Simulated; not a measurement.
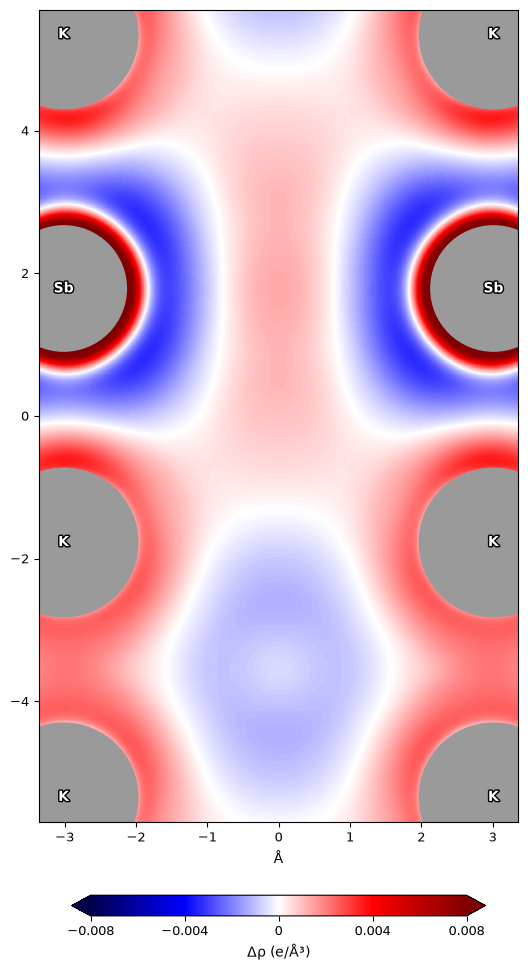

K3Sb: difference of two self-consistent densities at the same geometry, ρ(LDA) − ρ(PBE), on the (100) plane of the conventional cell. Grey discs cover the cores, where the PAW densities can't be compared. Cores are masked to 1.0 Å (K) and 0.9 Å (Sb).

Space group P6_3/mmc. Spin-orbit coupling, left out here, splits and shifts the levels of such heavy elements, by tenths of an eV up to several eV.

Both runs: unnamed code, scalar-relativistic, plane waves and PAW, same cutoff, k-points and PAW files (made with PBE).

```
K Sb
1.0
     6.02500    0.00000    0.00000
    -3.01250    5.21780    0.00000
     0.00000    0.00000   10.69300
K Sb
6 2
Direct
  0.00000 0.00000 0.25000
  0.00000 0.00000 0.75000
  0.33333 0.66667 0.58300
  0.66667 0.33333 0.08300
  0.33333 0.66667 0.91700
  0.66667 0.33333 0.41700
  0.33333 0.66667 0.25000
  0.66667 0.33333 0.75000
```

How does the change of level move the electrons?

Answer. Against PBE, and outside the masked cores, the largest gain lies at the edge of the masked core of Sb, and the largest loss, 0.003 e/Å³, lies 1.5 Å from an antimony nucleus. Bader charges are K +0.67 and Sb −2.00 e with PBE and K +0.64 and Sb −1.90 e with LDA. At this volume the pressure is 1 GPa with PBE and −1 GPa with LDA. The gap on the mesh is 0.47 eV with PBE and 0.34 eV with LDA.

Run times: 37 s (LDA) and 42 s (base cell), on 2 threads of Arm Neoverse V1, on a shared host.
